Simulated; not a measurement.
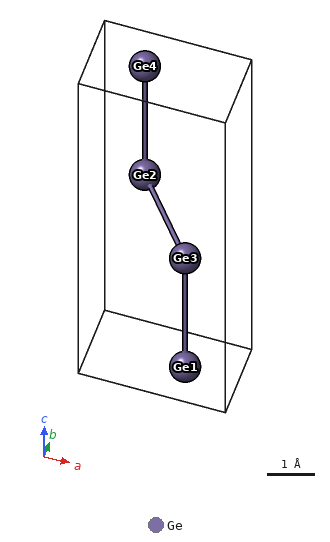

**Figure 1.** The structure (ball-and-stick view of the cell of the calculation, seen at an oblique angle; atoms are numbered from 1 in the order of the input).

## Ge: a changed input and its effect

System: Ge (P-3m1, 4 atoms in the cell).
Method of run 1: DFT, PBE, plane waves, PAW, no spin polarisation.

The structure derives from a Materials Project entry. Text and figures count atoms from 1; the logs count them from 0 in places.

Input file, run 1:
```yaml
crystal:
  lattice:
    - [4.0581567077, 0.0, 0.0]
    - [-2.0290783539, 3.5144668014, 0.0]
    - [0.0, 0.0, 6.6925281924]
  atoms:
    - { symbol: Ge, position: [0.6666666667, 0.3333333333, 0.0403781261] }
    - { symbol: Ge, position: [0.3333333333, 0.6666666667, 0.5852042353] }
    - { symbol: Ge, position: [0.6666666667, 0.3333333333, 0.4147957647] }
    - { symbol: Ge, position: [0.3333333333, 0.6666666667, 0.9596218739] }
basis:
  ecutwfc: 420
kpoints:
  mp_grid: { grid: [12, 12, 8] }
hamiltonian:
  xc: pbe
scf:
  occupations: { method: tetrahedron_uncorrected }
  mixing: { preconditioner: none }
output:
  forces: true
  eigenvalues: true
  stress: true
```

Command:
```bash
dft run input.yaml --threads 2 --pin off --max-ram 5120MiB --backend cpu --events-out ev --progress --plain --runs-dir out
```

Hardware: 2 threads of Intel Xeon @ 2.50GHz (Skylake/Cascade Lake), 189 GiB of memory available, shared host.

Output, shortened to warnings, some set-up lines, iterations and results (run 1):
```
Basis set: ecut = 420 eV, 1835 PW (Γ), exchange–correlation on 60×60×90 points (8 copies of the dense FFT grid, shifted against one another)
Symmetry: 12 space group operations
k-points: 131 of 1152
Initial density: superposition of atomic densities (neutral atoms: chi_scale 0, normalization atom), corrected by the library's trained network
[...]
SCF iter   1: F=—  HF=-17179.386391 eV  |F-HF|=—  |Δ(HF+E_count)|=         —  Δρ=1.54e-3  dr2=8.17e-3  ethr=1.77e-3  ⟨swp⟩=6.2  Hψ=16619  notcnv=0
SCF iter   2: F=—  HF=-17179.385568 eV  |F-HF|=—  |Δ(HF+E_count)|=   8.23e-4  Δρ=1.26e-3  dr2=7.10e-3  ethr=1.46e-5  ⟨swp⟩=3.0  Hψ=9001  notcnv=0  defer=166
SCF iter   3: F=—  HF=-17179.383608 eV  |F-HF|=—  |Δ(HF+E_count)|=   1.96e-3  Δρ=5.17e-4  dr2=2.80e-4  ethr=1.27e-5  ⟨swp⟩=3.0  Hψ=5896  notcnv=0  defer=166
SCF iter   4: F=—  HF=-17179.383726 eV  |F-HF|=—  |Δ(HF+E_count)|=   1.18e-4  Δρ=2.71e-4  dr2=3.85e-4  ethr=5.00e-7  ⟨swp⟩=3.0  Hψ=7826  notcnv=0  defer=166
SCF iter   5: F=—  HF=-17179.383661 eV  |F-HF|=—  |Δ(HF+E_count)|=   6.54e-5  Δρ=8.91e-5  dr2=2.47e-5  ethr=5.00e-7  ⟨swp⟩=3.0  Hψ=5912  notcnv=0  defer=166
SCF iter   6: F=—  HF=-17179.383672 eV  |F-HF|=—  |Δ(HF+E_count)|=   1.16e-5  Δρ=2.86e-5  dr2=1.82e-6  ethr=4.40e-8  ⟨swp⟩=3.7  Hψ=7337  notcnv=0  defer=166
SCF iter   7: F=-17179.383672 eV  HF=-17179.383672 eV  |F-HF|=2.13e-8  |Δ(HF+E_count)|=   1.33e-7  Δρ=8.00e-6  dr2=5.74e-8  ethr=1.79e-10  ⟨swp⟩=5.0  Hψ=20788  notcnv=0
SCF 1 converged in 7 iterations: F = -17179.383672 eV  dr2 = 5.74e-8
SCF converged after 7 iterations
Free energy (F): -17179.383672 eV
Harris-Foulkes:  -17179.383672 eV  (|F-HF|=2.13e-8)
Internal energy: -17179.383577 eV  (E = F + TS)
E sigma→0 (E₀):  -17179.383672 eV
Entropy (-TS):   -0.000096 eV (-0.024 meV/atom)
Fermi energy:    8.093785 eV
--- Per-component energies (eV) ---
  E_band       = -631.823475
  E_kinetic    = 443.496307
  E_local      = -10052.043906  (includes V_loc(G=0)·N_el)
  E_nonlocal   = 1672.230309
  E_hartree    = 4405.044247
  E_xc         = -301.143681
  E_vxc        = -256.851584  (∫ρ·V_xc dr)
  E_paw        = -8077.861893  (= ΣΔE_a)
  E_vpaw       = -1248.760126  (= ΣTr[D̂ρ^β])
  E_aug_tail   = 0.001180  (compensation charges beyond the density's cutoff)
  E_ewald      = -5269.106140
  E_smearing   = -0.000096  (= −TS)
  E_closure    = -0.000000  (closes the sum)
  Σ components = -17179.383672   (vs F -17179.383672, Δ=0.00e0)
--- Forces (eV/Å), atoms counted from 1 ---
  atom   1  Ge     0.00000000     0.00000000     1.21570031
  atom   2  Ge     0.00000000    -0.00000000    -1.68427561
  atom   3  Ge     0.00000000     0.00000000     1.68427561
  atom   4  Ge    -0.00000000    -0.00000000    -1.21570031
  max |Σ_I F_I| component: 4.44e-16 eV/Å
--- Stress (GPa, compression-positive) ---
        1.444278      -0.000000       0.000000
       -0.000000       1.444278      -0.000000
        0.000000      -0.000000      -0.964893
  P = ⅓ Tr σ = 0.6412 GPa (6.412 kbar)
```

For run 2 the input was changed thus:
```diff
-  occupations: { method: tetrahedron_uncorrected }
-  mixing: { preconditioner: none }
+  occupations: { method: gaussian, width: 0.15 }
```

What does this change do to the results?

The total energy of run 2 is 0.6 meV per atom lower, which measures the change of settings and not a stability. The largest force goes from 1.684 to 1.643 eV/Å. The SCF takes 6 iterations against 7.

Output, shortened to warnings, some set-up lines, iterations and results (run 2):
```
Basis set: ecut = 420 eV, 1835 PW (Γ), exchange–correlation on 60×60×90 points (8 copies of the dense FFT grid, shifted against one another)
Symmetry: 12 space group operations
k-points: 131 of 1152
Initial density: superposition of atomic densities (neutral atoms: chi_scale 0, normalization atom), corrected by the library's trained network
[...]
SCF iter   1: F=—  HF=-17179.393192 eV  |F-HF|=—  |Δ(HF+E_count)|=         —  Δρ=1.36e-3  dr2=4.17e-3  ethr=1.77e-3  ⟨swp⟩=5.4  Hψ=16797  notcnv=0
SCF iter   2: F=—  HF=-17179.391772 eV  |F-HF|=—  |Δ(HF+E_count)|=   1.42e-3  Δρ=1.11e-3  dr2=1.69e-3  ethr=7.45e-6  ⟨swp⟩=2.0  Hψ=9151  notcnv=0
SCF iter   3: F=—  HF=-17179.390940 eV  |F-HF|=—  |Δ(HF+E_count)|=   8.31e-4  Δρ=1.16e-4  dr2=1.12e-5  ethr=3.01e-6  ⟨swp⟩=2.0  Hψ=7984  notcnv=0
SCF iter   4: F=—  HF=-17179.390952 eV  |F-HF|=—  |Δ(HF+E_count)|=   1.21e-5  Δρ=5.94e-5  dr2=2.22e-6  ethr=2.00e-8  ⟨swp⟩=2.0  Hψ=8016  notcnv=0
SCF iter   5: F=—  HF=-17179.390953 eV  |F-HF|=—  |Δ(HF+E_count)|=   5.98e-7  Δρ=1.35e-5  dr2=1.59e-7  ethr=3.97e-9  ⟨swp⟩=2.0  Hψ=7990  notcnv=0
SCF iter   6: F=-17179.390953 eV  HF=-17179.390953 eV  |F-HF|=5.45e-9  |Δ(HF+E_count)|=   2.98e-8  Δρ=3.54e-6  dr2=1.18e-8  ethr=1.79e-10  ⟨swp⟩=7.1  Hψ=16107  notcnv=0
SCF 1 converged in 6 iterations: F = -17179.390953 eV  dr2 = 1.18e-8
SCF converged after 6 iterations
Free energy (F): -17179.390953 eV
Harris-Foulkes:  -17179.390953 eV  (|F-HF|=5.45e-9)
Internal energy: -17179.381318 eV  (E = F + TS)
E sigma→0 (E₀):  -17179.386136 eV
Entropy (-TS):   -0.009635 eV (-2.409 meV/atom)
Fermi energy:    8.050457 eV
--- Per-component energies (eV) ---
  E_band       = -632.052022
  E_kinetic    = 443.441744
  E_local      = -10051.746383  (includes V_loc(G=0)·N_el)
  E_nonlocal   = 1672.175001
  E_hartree    = 4404.779352
  E_xc         = -301.129491
  E_vxc        = -256.831467  (∫ρ·V_xc dr)
  E_paw        = -8077.796583  (= ΣΔE_a)
  E_vpaw       = -1248.648617  (= ΣTr[D̂ρ^β])
  E_aug_tail   = 0.001180  (compensation charges beyond the density's cutoff)
  E_ewald      = -5269.106140
  E_smearing   = -0.009635  (= −TS)
  E_closure    = -0.000000  (closes the sum)
  Σ components = -17179.390953   (vs F -17179.390953, Δ=0.00e0)
--- Forces (eV/Å), atoms counted from 1 ---
  atom   1  Ge     0.00000000     0.00000000     1.22542611
  atom   2  Ge     0.00000000    -0.00000000    -1.64300803
  atom   3  Ge    -0.00000000     0.00000000     1.64300803
  atom   4  Ge     0.00000000    -0.00000000    -1.22542611
  max |Σ_I F_I| component: 2.22e-16 eV/Å
--- Stress (GPa, compression-positive) ---
        1.360615      -0.000000       0.000000
        0.000000       1.360615      -0.000000
        0.000000      -0.000000      -0.856881
  P = ⅓ Tr σ = 0.6214 GPa (6.214 kbar)
```

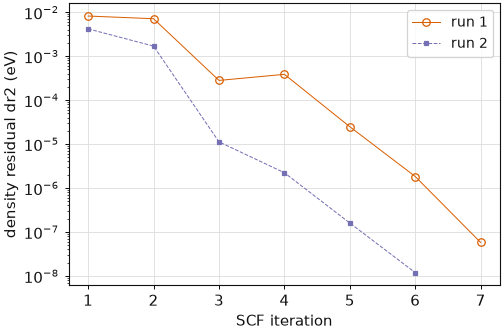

**Figure 2.** Convergence of the two runs: density residual dr2 against the SCF iteration. Run 1 takes 7 iterations in all, and run 2 takes 6.

The two runs side by side:

| quantity | run 1 | run 2 |
| --- | --- | --- |
| outcome | converged | converged |
| free energy per atom (eV) | −4294.8459 | −4294.8477 |
| energy per atom, smearing taken to zero (eV) | −4294.8459 | −4294.8465 |
| gap on the mesh (eV) | 0.00 | 0.00 |
| pressure (GPa) | 0.64 | 0.62 |
| largest force (eV/Å) | 1.684 | 1.643 |
| SCF iterations | 7 | 6 |
| irreducible k-points | 131 | 131 |
| plane waves at Γ | 1835 | 1835 |
| wall time (shared host) | 22 s | 23 s |
